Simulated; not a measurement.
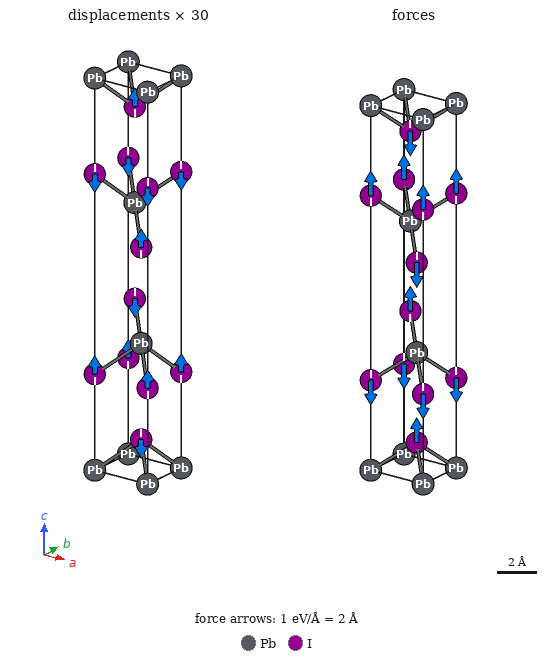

Left: a symmetric starting cell of PbI2, with blue arrows for the displacements applied to it (without the part that the change of the cell carries along). Right: the displaced structure with the computed forces. Besides, the cell is strained by −7.0 % along c and −1.0 % across it (volume −8.9 %). Style: ball-and-stick. Shown: the conventional cell (3 times the calculation's cell), slightly off an axis. Lengths and directions refer to the drawn axes.

All numbers below come from an electronic-structure code, DFT PBEsol, scalar-relativistic, plane waves, PAW. Set-up: plane-wave cutoff 420 eV; k-point mesh 9 × 9 × 9; occupations gaussian; smearing width 0.02 eV; no spin polarisation.

Describe the distortion and the response.

Answer. The I atoms are displaced by 0.03 Å relative to the cell. No relaxation follows. The starting cell wasn't computed here and needn't be at equilibrium, so pressure and forces aren't due to the change alone. Near-neighbour distances before and after: I–Pb 3.216 → 3.102 Å. The space group stays R-3m (No. 166). The pressure is 3.8 GPa (not all of it need come from the change, since the unchanged cell can be under pressure at this level too). The principal stresses (compression positive) are 4.2 GPa along c and 3.6 GPa across it. The largest forces, 0.68 eV/Å, act on 2 I atoms of the calculation's cell. The forces point straight back along the displacements (cosine −1.00).

The PBEsol single point behind this (3 atoms in its input) took 31 s (wall time) on one thread (processor not recorded). Launch command: `dft run input.yaml --threads 1 --pin off --max-ram 1331MiB --backend cpu --events-out ev --progress --plain --runs-dir out`. The program was a development build.
